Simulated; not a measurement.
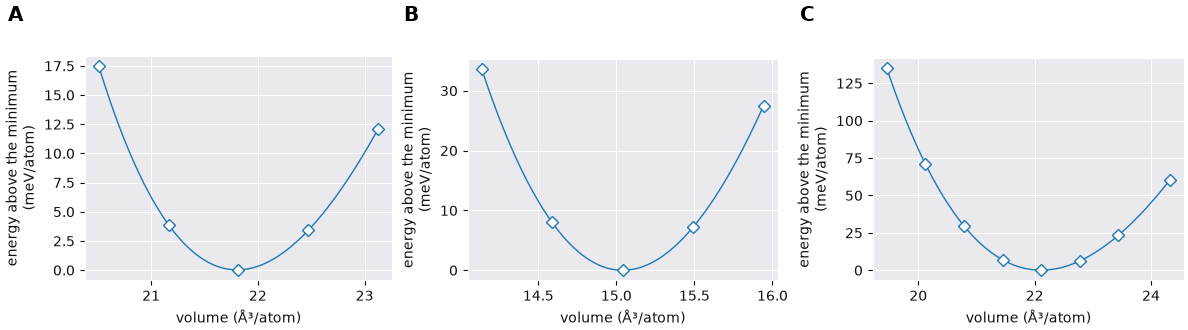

Each panel shows the energy above the minimum against volume for one of these solids: BiPd, P6_3/mmc (No. 194); HfCo, Pm-3m (No. 221); NiTe₂, P-3m1 (No. 164).

Calculation: third-order Birch-Murnaghan fit to density functional energies at scaled volumes of the given relaxed cell, shape and atoms relaxed at each volume (as far as symmetry leaves them free); energies count from the fitted minimum; plane waves with PAW datasets, Γ-centred k mesh. Level: PBEsol, no spin polarisation.

### Which panel belongs to which solid?

A is NiTe₂ (energy above the minimum from 0.0 meV/atom to 17.5 meV/atom, V0 21.81 Å³/atom, B0 59.1 GPa); B is HfCo (energy above the minimum from 0.0 meV/atom to 33.6 meV/atom, V0 15.04 Å³/atom, B0 179 GPa); C is BiPd (energy above the minimum from 0.0 meV/atom to 134.9 meV/atom, V0 22.11 Å³/atom, B0 105 GPa).

For HfCo, limits of the calculation: no spin polarisation, a magnetic state may lie lower.

For NiTe₂, limits of the calculation: no spin polarisation, a magnetic state may lie lower; pressure derivative unusual.

Run times: 18 of the runs behind this (inputs of 2 to 4 atoms) needed 9 s to 3.6 min of wall time each (median 57 s), on 1 to 2 threads of various Arm Neoverse and Intel Xeon processors. The hosts were shared, so the times are rough. The program was a development build.
